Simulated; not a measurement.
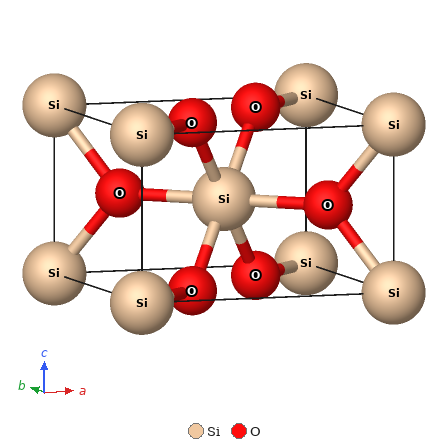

System: SiO₂, space group P4_2/mnm (No. 136). The picture shows the cell.

Starting cell:
```
CELL_PARAMETERS angstrom
4.23612 0.00000 0.00000
0.00000 4.23612 0.00000
0.00000 0.00000 2.69048
ATOMIC_POSITIONS crystal
Si 0.50000 0.50000 0.50000
Si 0.00000 0.00000 0.00000
O 0.69302 0.69302 0.00000
O 0.19302 0.80698 0.50000
O 0.30698 0.30698 0.00000
O 0.80698 0.19302 0.50000
```

Calculation: homogeneous strain of a crystal along one Voigt pattern with engineering shear, fractional coordinates fixed, by plane-wave density functional theory with PAW datasets, free energies less that of the undisturbed cell; scalar-relativistic. Level: PBE, no spin polarisation.

- wave cutoff: 420 eV
- k mesh: 6×6×8
- occupations: Gaussian
- smearing width: 0.05 eV
- k shift: (0, 0, 0) (mesh steps)
- start: relaxed
- strain pattern: (0, 1, 0, 0, 0, 0) (xx yy zz yz xz xy with engineering shear)

Describe the result: the energy change and tensile stress summed over the strain pattern against strain. The strain takes the values −0.040, −0.030, −0.020, −0.010, 0.000, 0.010, 0.020, 0.030, 0.035, 0.040.

The energy rises on both sides of the starting structure, which is therefore the lowest of these points. The energy change is 20.69 meV/atom at strain −0.040 and 18.37 meV/atom at 0.040; the lowest computed point is at strain 0.000 (0.00 meV/atom). The tensile stress summed over the strain pattern rises from −21.2 GPa at strain −0.040 to 17.8 GPa at 0.040, and changes sign near 0.000. The slope of stress against strain at the start, which at zero pressure is the clamped-ion constant C22, is 485 GPa.

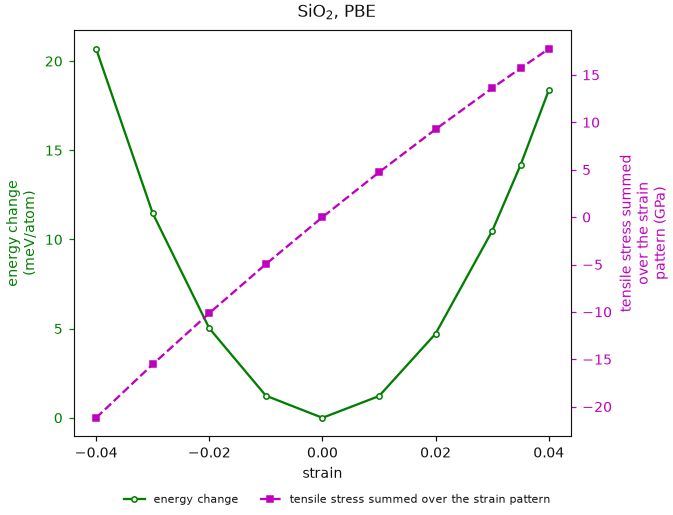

Cost: 10 of the runs behind this (PBE single point; inputs of 6 atoms) took 10 to 15 s of wall time each (median 11 s), on one thread of AMD EPYC 7571. Launch command: `dft run input.yaml --threads 1 --pin off --max-ram 2560MiB --backend cpu --events-out ev --progress --plain --runs-dir out`. The hosts were shared, so the times are rough. The program was a development build.
